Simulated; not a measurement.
Input file:

```
crystal:
  lattice:
    - [0.0, -3.07780175, 0.0]
    - [3.07780175, 0.0, 0.0]
    - [-1.538900875, 1.538900875, 7.14310203]
  atoms:
    - { symbol: Al, position: [0.0, 0.0, 0.0] }
    - { symbol: Al, position: [0.80618462, 0.80618462, 0.61236924] }
    - { symbol: Al, position: [0.19381538, 0.19381538, 0.38763076] }
    - { symbol: Ru, position: [0.60586857, 0.60586857, 0.21173714] }
    - { symbol: Ru, position: [0.39413143, 0.39413143, 0.78826286] }
basis:
  ecutwfc: 500
  fft_grid_basis: typed
kpoints:
  mp_grid: { grid: [12, 12, 12] }
hamiltonian:
  xc: pbe
  pseudopotentials: { kind: paw }
scf:
  occupations: { method: gaussian, width: 0.05 }
  n_extra_bands: 6
output:
  forces: true
  stress: false
  eigenvalues: true
  bader: false
  write_density: false
  volumetric_format: npy
  band_densities:
    - { e_range: [-0.25, 0.25] }
    - { e_range: [-1.2, 0.0] }
    - { e_range: [0.0, 1.2] }
    - { e_range: [-10.35, -6.89] }
    - { e_range: [-6.89, -3.44] }
  dos:
    e_range: [-30, 8]
    de: 0.02
    method: { smearing: { sigma: 0.03, scheme: gaussian } }
    projected: { site_lists: { Al: [Al], Ru: [Ru] } }
checkpoint:
  read: start.run
  write: ck
  compress: false
  write_wavefunctions: false
  write_every: 100000
```

Command:

```sh
dft run input.yaml --threads 2 --pin off --max-ram 4096MiB --backend cpu --events-out ev --progress --plain --runs-dir out
```

The picture shows the conventional cell (a = 3.08 Å, b = 3.08 Å, c = 14.29 Å, α = 90.00°, β = 90.00°, γ = 90.00°).

Space group I4/mmm; the calculation finds a residual pressure of about 4 GPa at this fixed cell. The cell comes from a database of computed structures, not from a measurement.

These are results of DFT PBE, scalar-relativistic, plane waves, PAW, not measurements.

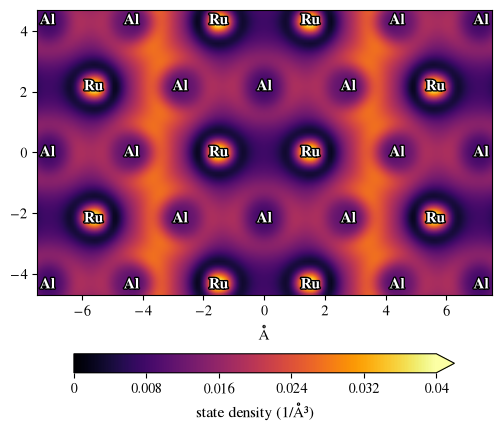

Al3Ru2. Density of the Kohn–Sham states from −10.3 to −6.9 eV about the Fermi level (the lower third of the occupied valence band), scaled to one electron a cell: a map on the (110) plane of the conventional cell.

Core electrons are frozen (PAW), so the fields are smoothed inside the atomic spheres.

### Describe these states.

Löwdin projections on the PAW files' atomic orbitals give Al 3p (40 %), Al 3s (35 %) and Ru 5s (20 %). At the bottom of an sp band the diffuse p orbitals of such a set take a share of s-like charge between the atoms, so the p share there is overstated. In space (atomic cells sized by Bader volumes) the density divides as Ru about 60 % and Al about 40 %. The two measures disagree here: the projection uses a minimal set of atomic orbitals, while the spatial cells share out diffuse density by volume.

Run time: 16 s on 2 threads of Arm Neoverse N1, on a shared host, peak memory 0.54 GiB.
